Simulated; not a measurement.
# GaSb: one change and its effect

System: GaSb (Immm, 2 atoms in the cell).
Method of run A: DFT PBEsol, scalar-relativistic, plane waves, PAW, no spin polarisation.

The structure derives from a Materials Project entry. Text and figures count atoms from 1; the logs count them from 0 in places.

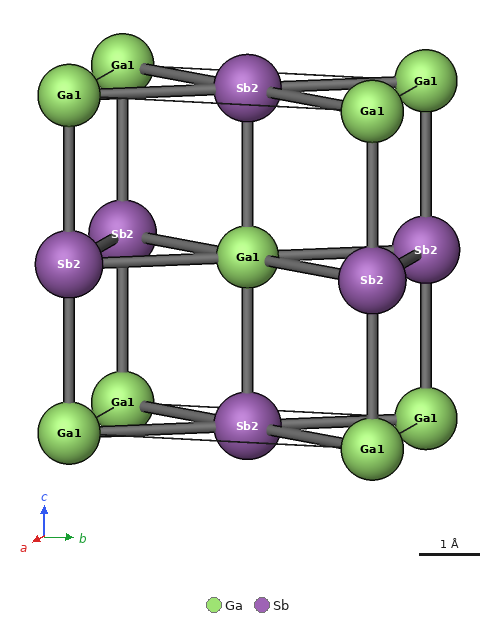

Fig. 1: The structure (ball-and-stick view of the cell 2 times as large as that of the calculation, set on its symmetry axes, seen slightly off an axis; atoms are numbered from 1 in the order of the input).

### The input, run A
```yaml
crystal:
  lattice:
    - [-1.555901, 2.675003, 2.893313]
    - [1.555901, -2.675003, 2.893313]
    - [1.555901, 2.675003, -2.893313]
  atoms:
    - { symbol: Ga, position: [0.0, 0.0, 0.0] }
    - { symbol: Sb, position: [0.5, 0.5, 0.0] }
basis:
  ecutwfc: 420
kpoints:
  mp_grid: { grid: [20, 20, 20] }
hamiltonian:
  xc: pbesol
scf:
  occupations: { method: gaussian, width: 0.15 }
output:
  forces: true
  stress: true
  eigenvalues: true
```

Hardware: 1 thread of an x86-64 CPU, shared host.

### Output, shortened to warnings, some set-up lines, iterations and results (run A)
```
Basis set: ecut = 420 eV, 933 PW (Γ), exchange–correlation on 60×60×60 points (8 copies of the dense FFT grid, shifted against one another)
Symmetry: 8 space group operations
k-points: 1166 of 8000
Initial density: superposition of atomic densities (neutral atoms: chi_scale 0, normalization atom), corrected by the library's trained network
[...]
SCF iter   1: F=—  HF=-10151.228833 eV  |F-HF|=—  |Δ(HF+E_count)|=         —  Δρ=2.46e-3  dr2=2.10e-3  ethr=1.77e-3  ⟨swp⟩=5.2  Hψ=99236  notcnv=0
SCF iter   2: F=—  HF=-10151.226773 eV  |F-HF|=—  |Δ(HF+E_count)|=   2.06e-3  Δρ=1.36e-3  dr2=6.98e-4  ethr=7.50e-6  ⟨swp⟩=2.0  Hψ=36878  notcnv=0
SCF iter   3: F=—  HF=-10151.226525 eV  |F-HF|=—  |Δ(HF+E_count)|=   2.47e-4  Δρ=5.29e-4  dr2=1.86e-4  ethr=2.49e-6  ⟨swp⟩=2.0  Hψ=33763  notcnv=0
SCF iter   4: F=—  HF=-10151.226467 eV  |F-HF|=—  |Δ(HF+E_count)|=   5.86e-5  Δρ=2.02e-4  dr2=3.01e-5  ethr=6.63e-7  ⟨swp⟩=2.1  Hψ=30798  notcnv=0
SCF iter   5: F=—  HF=-10151.226464 eV  |F-HF|=—  |Δ(HF+E_count)|=   2.68e-6  Δρ=1.01e-4  dr2=4.89e-6  ethr=1.07e-7  ⟨swp⟩=2.0  Hψ=37212  notcnv=0
SCF iter   6: F=—  HF=-10151.226463 eV  |F-HF|=—  |Δ(HF+E_count)|=   1.65e-6  Δρ=7.76e-5  dr2=1.43e-6  ethr=1.75e-8  ⟨swp⟩=2.0  Hψ=37248  notcnv=0
SCF iter   7: F=-10151.226462 eV  HF=-10151.226462 eV  |F-HF|=8.29e-8  |Δ(HF+E_count)|=   9.18e-7  Δρ=1.54e-5  dr2=5.99e-8  ethr=3.57e-10  ⟨swp⟩=4.4  Hψ=93693  notcnv=0
SCF 1 converged in 7 iterations: F = -10151.226462 eV  dr2 = 5.99e-8
SCF converged after 7 iterations
Free energy (F): -10151.226462 eV
Harris-Foulkes:  -10151.226462 eV  (|F-HF|=8.29e-8)
Internal energy: -10151.217278 eV  (E = F + TS)
E sigma→0 (E₀):  -10151.221870 eV
Entropy (-TS):   -0.009184 eV (-4.592 meV/atom)
Fermi energy:    9.808205 eV
--- Per-component energies (eV) ---
  E_band       = -200.626244
  E_kinetic    = 321.587518
  E_local      = -3356.924518  (includes V_loc(G=0)·N_el)
  E_nonlocal   = 787.844362
  E_hartree    = 1551.050731
  E_xc         = -205.967037
  E_vxc        = -154.477408  (∫ρ·V_xc dr)
  E_paw        = -6446.425425  (= ΣΔE_a)
  E_vpaw       = -900.743334  (= ΣTr[D̂ρ^β])
  E_aug_tail   = -0.000119  (compensation charges beyond the density's cutoff)
  E_ewald      = -2803.577624
  E_core_change = 1.194835  (= ΣΔE_core)
  E_smearing   = -0.009184  (= −TS)
  E_closure    = -0.000000  (closes the sum)
  Σ components = -10151.226462   (vs F -10151.226462, Δ=0.00e0)
--- Forces (eV/Å), atoms counted from 1 ---
  atom   1  Ga     0.00000000     0.00000000     0.00000000
  atom   2  Sb     0.00000000     0.00000000     0.00000000
  max |Σ_I F_I| component: 2.52e-29 eV/Å
--- Stress (GPa, compression-positive) ---
       -1.687916       0.000000       0.000000
        0.000000      -3.888994       0.000000
        0.000000       0.000000      -3.546944
  P = ⅓ Tr σ = -3.0413 GPa (-30.413 kbar)
```

The input of run B differs as follows (lines with − go, lines with + come):
```diff
-  mp_grid: { grid: [20, 20, 20] }
+  mp_grid: { grid: [18, 18, 18] }
```

Predict how the results change.

The free energy of run B is 0.6 meV per atom higher, which measures how much it depends on this numerical setting. The number of SCF iterations is the same. The irreducible k-points go from 1166 to 865.

### Output, shortened to warnings, some set-up lines, iterations and results (run B)
```
Basis set: ecut = 420 eV, 933 PW (Γ), exchange–correlation on 60×60×60 points (8 copies of the dense FFT grid, shifted against one another)
Symmetry: 8 space group operations
k-points: 865 of 5832
Initial density: superposition of atomic densities (neutral atoms: chi_scale 0, normalization atom), corrected by the library's trained network
[...]
SCF iter   1: F=—  HF=-10151.227639 eV  |F-HF|=—  |Δ(HF+E_count)|=         —  Δρ=2.45e-3  dr2=2.05e-3  ethr=1.77e-3  ⟨swp⟩=5.2  Hψ=73684  notcnv=0
SCF iter   2: F=—  HF=-10151.225585 eV  |F-HF|=—  |Δ(HF+E_count)|=   2.05e-3  Δρ=1.35e-3  dr2=6.82e-4  ethr=7.34e-6  ⟨swp⟩=2.0  Hψ=27476  notcnv=0
SCF iter   3: F=—  HF=-10151.225339 eV  |F-HF|=—  |Δ(HF+E_count)|=   2.45e-4  Δρ=5.23e-4  dr2=1.80e-4  ethr=2.44e-6  ⟨swp⟩=2.0  Hψ=25080  notcnv=0
SCF iter   4: F=—  HF=-10151.225282 eV  |F-HF|=—  |Δ(HF+E_count)|=   5.72e-5  Δρ=1.99e-4  dr2=2.98e-5  ethr=6.43e-7  ⟨swp⟩=2.1  Hψ=22720  notcnv=0
SCF iter   5: F=—  HF=-10151.225278 eV  |F-HF|=—  |Δ(HF+E_count)|=   4.22e-6  Δρ=1.01e-4  dr2=4.82e-6  ethr=1.06e-7  ⟨swp⟩=2.0  Hψ=27600  notcnv=0
SCF iter   6: F=—  HF=-10151.225276 eV  |F-HF|=—  |Δ(HF+E_count)|=   1.64e-6  Δρ=7.69e-5  dr2=1.40e-6  ethr=1.72e-8  ⟨swp⟩=2.0  Hψ=27635  notcnv=0
SCF iter   7: F=-10151.225275 eV  HF=-10151.225275 eV  |F-HF|=7.79e-8  |Δ(HF+E_count)|=   8.99e-7  Δρ=1.49e-5  dr2=5.62e-8  ethr=3.57e-10  ⟨swp⟩=4.4  Hψ=69624  notcnv=0
SCF 1 converged in 7 iterations: F = -10151.225275 eV  dr2 = 5.62e-8
SCF converged after 7 iterations
Free energy (F): -10151.225275 eV
Harris-Foulkes:  -10151.225275 eV  (|F-HF|=7.79e-8)
Internal energy: -10151.215714 eV  (E = F + TS)
E sigma→0 (E₀):  -10151.220494 eV
Entropy (-TS):   -0.009562 eV (-4.781 meV/atom)
Fermi energy:    9.817181 eV
--- Per-component energies (eV) ---
  E_band       = -200.612693
  E_kinetic    = 321.591864
  E_local      = -3356.938244  (includes V_loc(G=0)·N_el)
  E_nonlocal   = 787.844472
  E_hartree    = 1551.062195
  E_xc         = -205.968808
  E_vxc        = -154.479645  (∫ρ·V_xc dr)
  E_paw        = -6446.424284  (= ΣΔE_a)
  E_vpaw       = -900.741615  (= ΣTr[D̂ρ^β])
  E_aug_tail   = -0.000119  (compensation charges beyond the density's cutoff)
  E_ewald      = -2803.577624
  E_core_change = 1.194835  (= ΣΔE_core)
  E_smearing   = -0.009562  (= −TS)
  E_closure    = -0.000000  (closes the sum)
  Σ components = -10151.225275   (vs F -10151.225275, Δ=0.00e0)
--- Forces (eV/Å), atoms counted from 1 ---
  atom   1  Ga     0.00000000     0.00000000     0.00000000
  atom   2  Sb     0.00000000     0.00000000     0.00000000
  max |Σ_I F_I| component: 0.00e0 eV/Å
--- Stress (GPa, compression-positive) ---
       -1.974278       0.000000       0.000000
        0.000000      -3.716955       0.000000
        0.000000       0.000000      -3.416022
  P = ⅓ Tr σ = -3.0358 GPa (-30.358 kbar)
```

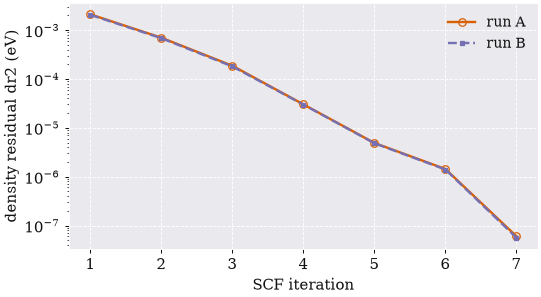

Fig. 2: Convergence of the two runs: density residual dr2 against the SCF iteration. Run A takes 7 iterations in all, and run B takes 7.

### The two runs side by side

| quantity | run A | run B |
| --- | --- | --- |
| outcome | converged | converged |
| free energy per atom (eV) | −5075.6132 | −5075.6126 |
| energy per atom, smearing taken to zero (eV) | −5075.6109 | −5075.6102 |
| gap on the mesh (eV) | 0.00 | 0.00 |
| pressure (GPa) | −3.04 | −3.04 |
| largest force (eV/Å) | 0.000 | 0.000 |
| SCF iterations | 7 | 7 |
| irreducible k-points | 1166 | 865 |
| plane waves at Γ | 933 | 933 |
| wall time (shared host) | 34 s | 25 s |
